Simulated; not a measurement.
Consider AlN.

```
Al N
1.0
     3.20250    0.00000    0.00000
    -1.60125    2.77345    0.00000
     0.00000    0.00000    4.01700
Al N
2 2
Cartesian
  0.0000 1.8490 3.0128
  1.6013 0.9245 1.0043
  0.0000 1.8490 1.0043
  1.6013 0.9245 3.0128
```

Space group P6₃/mmc; a cell that goes back to a database of computed crystals (as listed there, or changed since), not necessarily the ambient phase; computed pressure about 24 GPa in this cell.

These are results of an electronic-structure code, DFT PBEsol, scalar-relativistic, plane waves, PAW, not measurements.

Question: Predict the valence pseudo-density and electron localisation function between the atoms.

Answer: Al–N (1.85 Å): ρ is about 0.72 e/Å³ halfway; the ELF peaks at about 0.85 in the valence shell of N, 0.7 Å from its nucleus, and is about 0.85 at the midpoint.

Question: Does the calculation make it a metal, or give it a gap?

Answer: It is gapped, with a Kohn–Sham gap of 4.0 eV on the k-point mesh (the band edges may lie off the mesh, which would make the gap smaller).

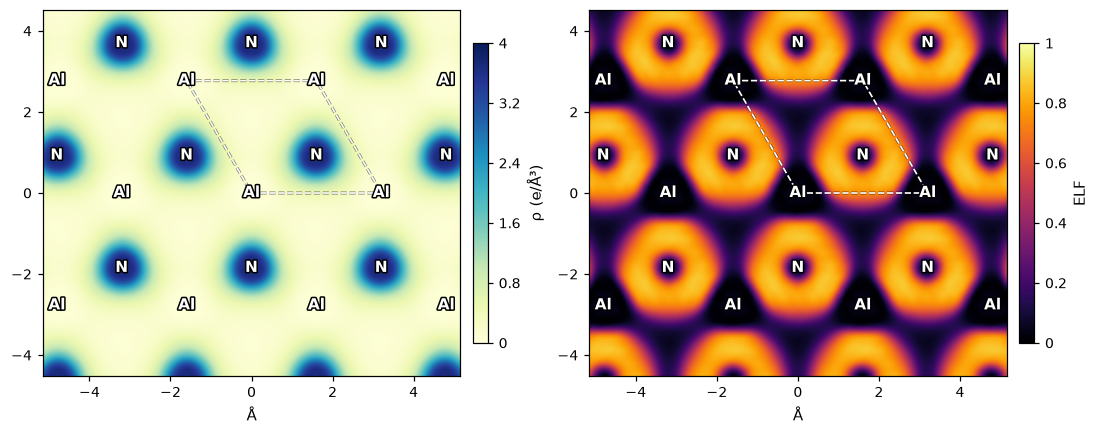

Computed valence pseudo-density and electron localisation function on the (001) plane of the conventional cell, in this order. 

Core electrons are frozen (PAW), and the valence fields are smoothed inside the atomic spheres.

Cost: the PBEsol single point behind this (4 atoms in its input) needed 0.73 s of wall time on one thread of AMD EPYC 9R45 (Zen 5), with a peak memory of 0.38 GiB. The command was `dft run input.yaml --threads 1 --pin off --max-ram 2048MiB --backend cpu --events-out ev --progress --plain --runs-dir out`. The host was shared, and the program was a development build.
